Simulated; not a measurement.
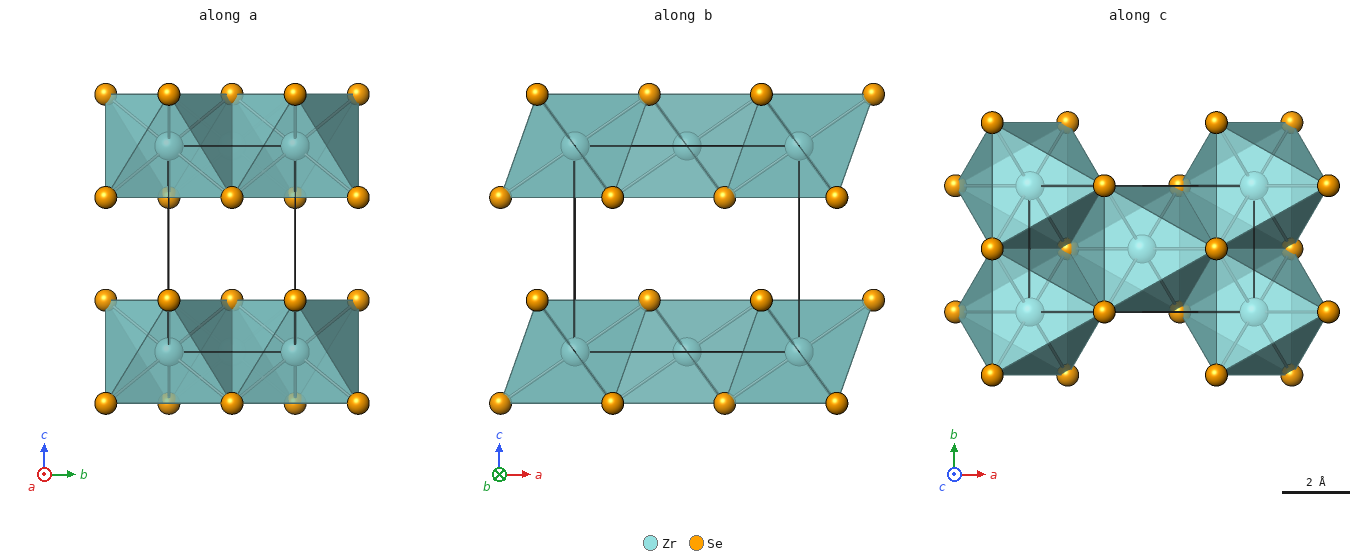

A polyhedral rendering, viewed along the a axis, along the b axis and along the c axis. One conventional unit cell is framed, with atoms on its boundary repeated. A few atoms beyond the faces are included.

Cell constants: a = 6.73 Å, b = 3.79 Å, c = 6.18 Å, α = 90.00°, β = 90.00°, γ = 90.00°.

The composition is ZrSe2.

> What kind of lattice is this?

Base-centred monoclinic.

> What lies around Zr?

Six Se in an octahedral arrangement at about 2.7 Å. Some metal-metal contacts may not be counted.

> In how many dimensions do the bonds extend?

The contacts within bonding distance build ZrSe2 layers parallel to (001).

> Describe the polyhedral units and how they are joined.

The polyhedra are ZrSe6 octahedra; they share edges.

The initial geometry was a structure based on an entry of the Crystallography Open Database. The cell was then strained or its atoms displaced on purpose. A calculation with the program used it as input.

Run time: the PBE single point behind this (3 atoms in its input) took 5.9 s (wall time) on 4 threads of Arm Neoverse V1, with a peak memory of 0.56 GiB. The host was shared, so the time is rough. The program was a development build.
